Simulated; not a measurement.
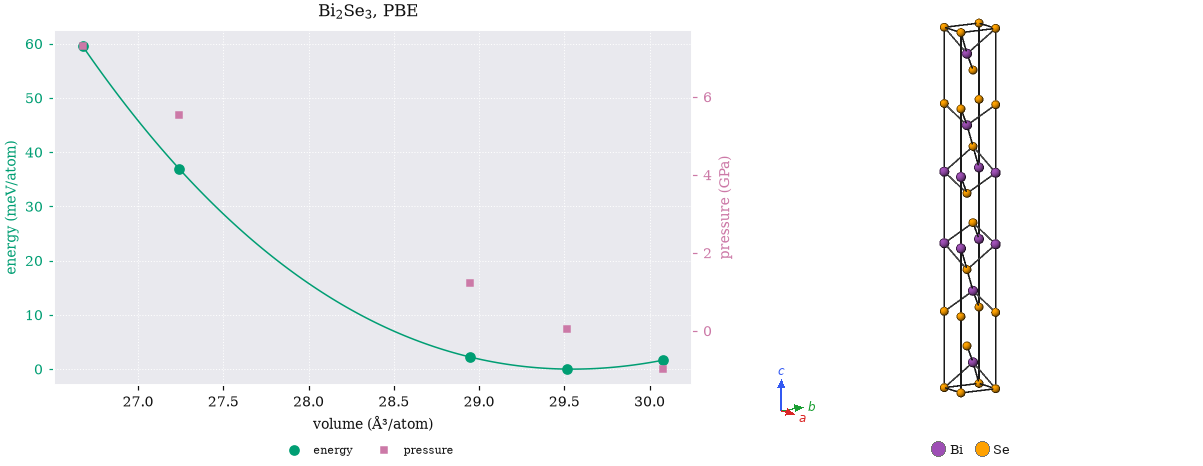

Computed with an electronic-structure code: plane-wave DFT, no spin polarisation; energies at scaled volumes of the given cell, shape and fractions fixed, counted from the fit's minimum, third-order Birch-Murnaghan fit. Level: PBE.

- k mesh: 8×8×8
- occupations: Fermi–Dirac
- smearing width: 0.05 eV
- potentials: JTH PAW
- wave cutoff: 1800 eV
- density cutoff: 10800 eV

Cell as given: a = 9.840 Å, b = 9.840 Å, c = 9.840 Å, α = 24.30°, β = 24.30°, γ = 24.30°; 5 atoms.

Caption: Energy and pressure against volume for Bi₂Se₃, space group R-3m (No. 166). The conventional cell is drawn beside the plot.

A third-order Birch–Murnaghan fit gives V0 = 29.55 Å³/atom, B0 = 56.8 GPa and B′ = 4.5. The energy is 59.55 meV/atom at volume 26.68 Å³/atom and 1.66 meV/atom at 30.08 Å³/atom; the lowest computed point is at volume 29.51 Å³/atom (0.01 meV/atom), and no other minimum shows. The pressure falls from 7.30 GPa at volume 26.68 Å³/atom to −0.98 GPa at 30.08 Å³/atom, and changes sign near 29.5 Å³/atom.

Caveats: spin-orbit coupling left out, heavy elements; the atomic fractions, and in a volume scan the shape, are frozen while scaling, which makes layered, chain and framework solids too stiff.

The PBE equation of state behind this (5 atoms in its input) took 3 min (wall time) on 2 threads of Intel Xeon 6975P-C (Granite Rapids). The host was shared, so the time is rough. The program was a development build.
